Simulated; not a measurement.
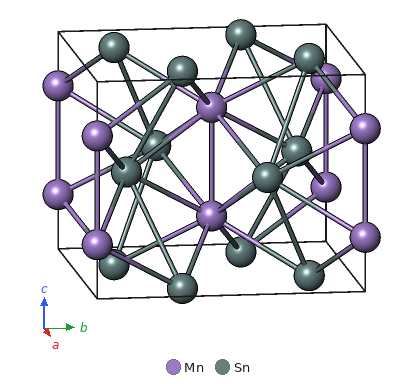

The image is a ball-and-stick drawing of a crystal, viewed from a general direction. The parallelepiped is the conventional unit cell. Cell: a = 6.646 Å, b = 6.646 Å, c = 5.425 Å, α = 90.00°, β = 90.00°, γ = 90.00°.

What can be read from this drawing?

- The formula is MnSn2.
- The atoms follow space group I4/mcm (No. 140); the Bravais lattice is body-centred tetragonal.
- It has 12 atoms to the cell (4 Mn, 8 Sn).
- Taking every contact within bonding distance, one finds Mn 10 and Sn 7.

The structure comes from a structure as deposited in the Crystallography Open Database. Earlier steps of the study may have refined or changed the cell and positions. An electronic-structure calculation with the program was run on it.

Timing: the run behind this (6 atoms in its input) took 2.6 min (wall time) on 2 threads (processor not recorded). The program was a development build.
